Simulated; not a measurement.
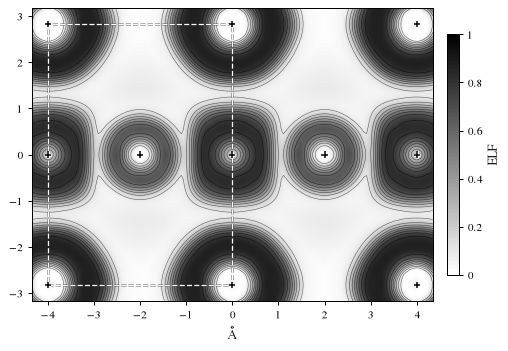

The electron localisation function on a plane through atoms (crosses mark nuclei in the plane).

Level of theory: DFT, PBE, plane waves, PAW.

Candidates:
A. BaTiO3, a = 3.99 Å, b = 3.99 Å, c = 3.99 Å, α = 90.00°, β = 90.00°, γ = 90.00°. Space group Pm-3m; a cell that goes back to a database of computed crystals (as listed there, or changed since), not necessarily the ambient phase; started from the database structure prototype, which need not be the ambient phase; computed pressure about 3 GPa in this cell; computed without spin polarisation.
B. CdS, a = 4.20 Å, b = 4.20 Å, c = 6.83 Å, α = 90.00°, β = 90.00°, γ = 120.00°. Space group P6₃mc; a cell that goes back to a database of computed crystals (as listed there, or changed since), not necessarily the ambient phase; started from the database structure prototype, which need not be the ambient phase.
C. CuI, a = 4.09 Å, b = 4.09 Å, c = 7.21 Å, α = 90.00°, β = 90.00°, γ = 120.00°. Space group P-3m1; a cell that goes back to a database of computed crystals (as listed there, or changed since), not necessarily the ambient phase; started from the database structure prototype, which need not be the ambient phase; computed pressure about 2 GPa in this cell; computed without spin polarisation.

Which candidate gave the map?

Candidate A: BaTiO3 on the (101) plane of the conventional cell, which holds Ba, Ti and O. Ti–O (2.00 Å): the ELF peaks at about 0.80 in the valence shell of O, 0.6 Å from its nucleus, and is about 0.20 at the midpoint (no shared electron pair shows on this line). Ba–O (2.82 Å): the ELF is about 0.10 at the midpoint (an ionic contact with no shared pair).

Wall times: PBE relaxation (4 atoms), 5.1 s; PBE band structure (2 runs, 4 to 5 atoms), 1.7 to 8.9 s each. They ran on 2 threads of AMD EPYC 7R13 (Zen 3). Launch command of the longest: `dft run input.yaml --threads 2 --pin off --max-ram 20275MiB --backend cpu --events-out ev --progress --plain --runs-dir out`. This isn't a like-for-like benchmark. The hosts were shared, so the times are rough. The program was a development build.
